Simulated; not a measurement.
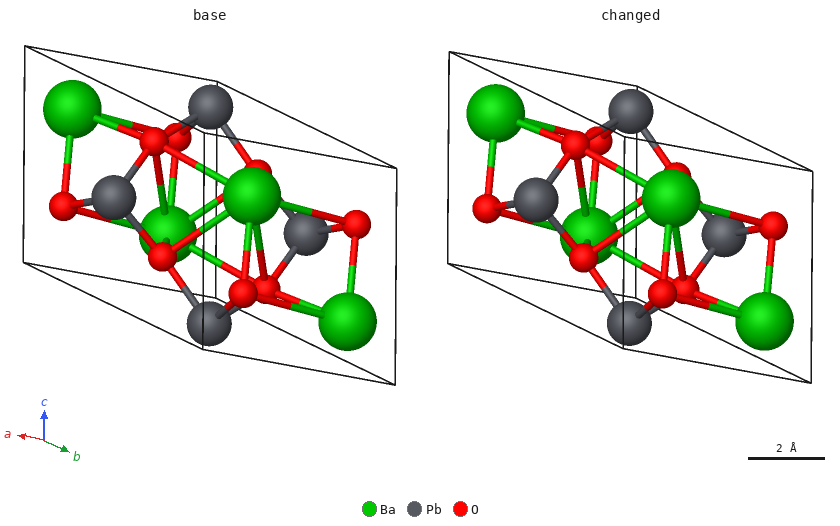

Left: crystalline BaPbO₃ (set up in Imma). Right: the same structure after one change, at the same scale. The picture is a ball-and-stick view of the cell of the calculation, seen from a free direction.

These are results of DFT PBEsol, scalar-relativistic, plane waves, PAW, not measurements. Settings: plane-wave cutoff 420 eV; k-point mesh 8 × 8 × 8; occupations gaussian; smearing width 0.01 eV; no spin polarisation.

Which change leads from the left to the right?

The volume is changed by −6.0 %. The cell's shape and the atoms are relaxed at that volume.

What does the change do?

Energy change: +22.5 meV per atom. Pressure: 0.0 GPa before, 8.2 GPa after. Cell: a = b = c 6.043 → 5.917 Å (−2.1 %), β 90.4° → 90.7°, γ 119.3° → 118.9°. Volume −6.0 %. The largest moves relative to the cell, 0.011 Å, are those of Ba atoms. By element the largest moves are Ba 0.011 Å, O 0.009 Å. Pb stays in place. Some distances before and after: Ba–O 3.308 → 3.232 Å, Ba–O 3.051 → 2.983 Å, Ba–O 2.647 → 2.583 Å, Ba–O 2.754 → 2.704 Å. The space group stays Imma (No. 74).

Wall time of the runs with 10 atoms in the input: PBEsol fixed-volume relaxation, 74 s; PBEsol cell relaxation, 4.5 min. They ran on 2 threads of virtual AMD Turin (Zen 5). Each time covers all that its run computed. The hosts were shared, and the program was a development build.
